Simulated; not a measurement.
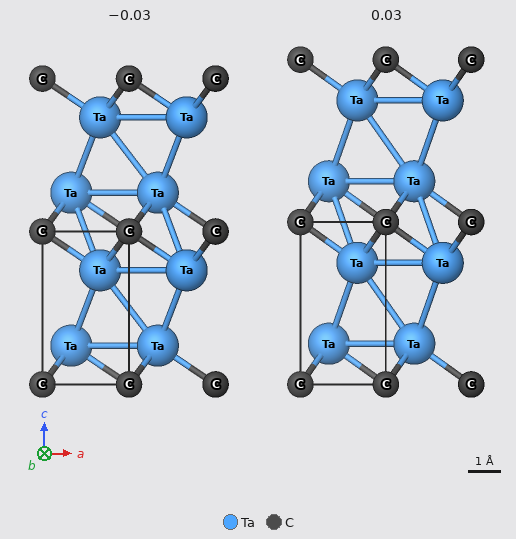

A crystal of Ta$_{2}$C (set up in P-3m1), under uniaxial strain along c (a, b and atoms relaxed), with energies (extrapolated to zero smearing) counted from the relaxed crystal, which is the row at zero. The picture shows the first and the last member. A ball-and-stick model of the cell of the calculation, repeated 2 × 1 × 2 with one cell outlined, seen along the b axis.

Computed with an electronic-structure code: DFT PBE, scalar-relativistic, plane waves, PAW. (plane-wave cutoff 420 eV; k-point mesh 15 × 15 × 8; occupations gaussian; smearing width 0.1 eV; no spin polarisation; force threshold 0.008 eV/Å)

```
strain  energy (meV/atom)  a (Å)  c (Å)
 −0.03              18.37  3.144  4.813
 −0.02                  ?      ?      ?
 −0.01               2.04  3.129  4.912
   0.0               0.00  3.122  4.962
  0.01               1.87  3.115  5.011
  0.02               7.35  3.108  5.061
  0.03              16.16  3.102  5.110
```

Q: One row is withheld. What does the calculation give there?

A: A parabola through three neighbouring rows (−0.03, −0.01, 0.0) gives, with Lagrange weights, (0.3333)(18.37) + (1.0000)(2.04) + (−0.3333)(0.00) = 8.16 meV/atom. The calculation gives 8.14 meV/atom (a = 3.136 Å, c = 4.862 Å). The estimate is 0.02 meV/atom too high. From the first member to the last: Ta–Ta 2.985 → 3.111 Å, Ta–Ta 3.044 → 3.130 Å, Ta–Ta 3.144 → 3.102 Å.

The whole series:

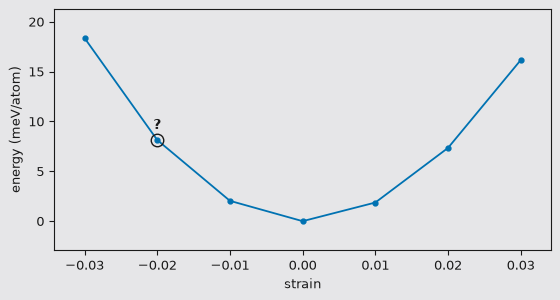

Wall times with 3 atoms in the input, where recorded: PBE single point, 5.8 s; PBE cell relaxation (6 runs), 76 to 87 s each. They ran on one thread (processor not recorded). Launch command of the longest: `dft run input.yaml --threads 1 --pin off --max-ram 1331MiB --backend cpu --events-out ev --progress --plain --runs-dir out`. This isn't a like-for-like benchmark. The program was a development build.
